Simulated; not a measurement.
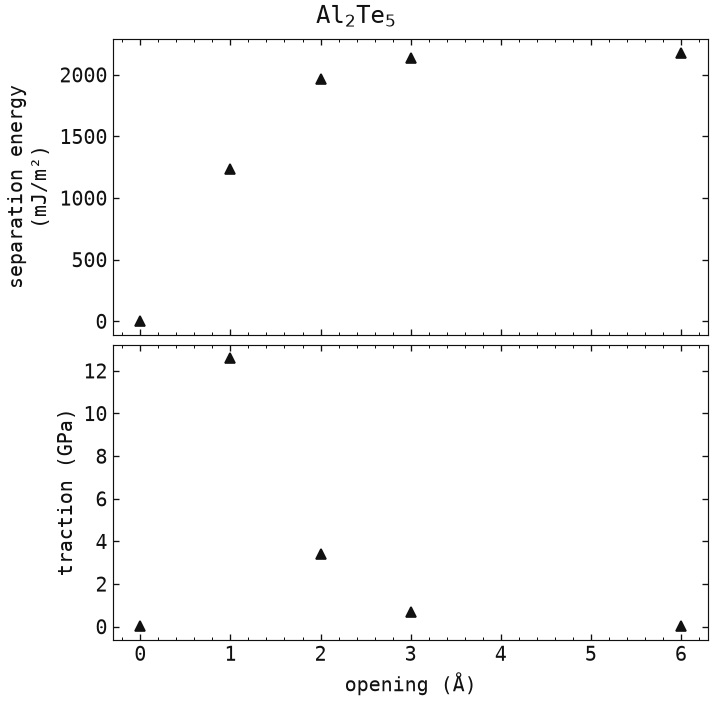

The figure shows the separation energy and traction against opening for Al₂Te₅, space group C2/m (No. 12).

The given structure:
```yaml
crystal:
  lattice:
    - [-0.87466, 2.07494, -7.78218]
    - [0.00000, 4.14989, 0.00000]
    - [13.56455, 0.00000, 0.15358]
  atoms:
    - { symbol: Al, position: [0.39923, 0.30038, 0.60993] }
    - { symbol: Al, position: [0.39923, 0.80038, 0.10993] }
    - { symbol: Al, position: [0.60077, 0.19962, 0.96337] }
    - { symbol: Al, position: [0.60077, 0.69962, 0.46337] }
    - { symbol: Te, position: [0.11745, 0.44128, 0.69028] }
    - { symbol: Te, position: [0.11745, 0.94128, 0.19028] }
    - { symbol: Te, position: [0.88255, 0.05872, 0.88302] }
    - { symbol: Te, position: [0.88255, 0.55872, 0.38302] }
    - { symbol: Te, position: [0.00000, 0.00000, 0.53665] }
    - { symbol: Te, position: [0.00000, 0.50000, 0.03665] }
    - { symbol: Te, position: [0.39010, 0.30495, 0.41259] }
    - { symbol: Te, position: [0.39010, 0.80495, 0.91259] }
    - { symbol: Te, position: [0.60990, 0.19505, 0.16071] }
    - { symbol: Te, position: [0.60990, 0.69505, 0.66071] }
```

Calculation: rigid opening of a crystal across a plane by lengthening cell vector c along the normal, one cut a cell, unrelaxed, by plane-wave density functional theory with PAW datasets, free energies less that of the undisturbed cell; scalar-relativistic. Level: PBEsol, no spin polarisation.

wave cutoff 420 eV; k mesh 4×7×2; occupations Gaussian; smearing width 0.05 eV; k shift (0, 0, 0) (mesh steps); start relaxed; height of the cut 0 (fraction of cell vector c).

The point at opening 0.5 Å is left out of the plot. What does the calculation give there?

| opening (Å) | separation energy (mJ/m²) | traction (GPa) |
| --- | --- | --- |
| 0.5 | 516.1 | 15.15 |

Caveats: gap closes along the scan on a mesh chosen for the insulator; odd k mesh can miss points on the zone edge.

Time and hardware: 6 of the runs behind this (PBEsol single point; inputs of 14 atoms) needed 62 s to 3.6 min of wall time each (median 2 min), on 2 threads of Arm Neoverse V1. Launch command: `dft run input.yaml --threads 2 --pin off --max-ram 5120MiB --backend cpu --events-out ev --progress --plain --runs-dir out`. The hosts were shared, so the times are rough. The program was a development build.
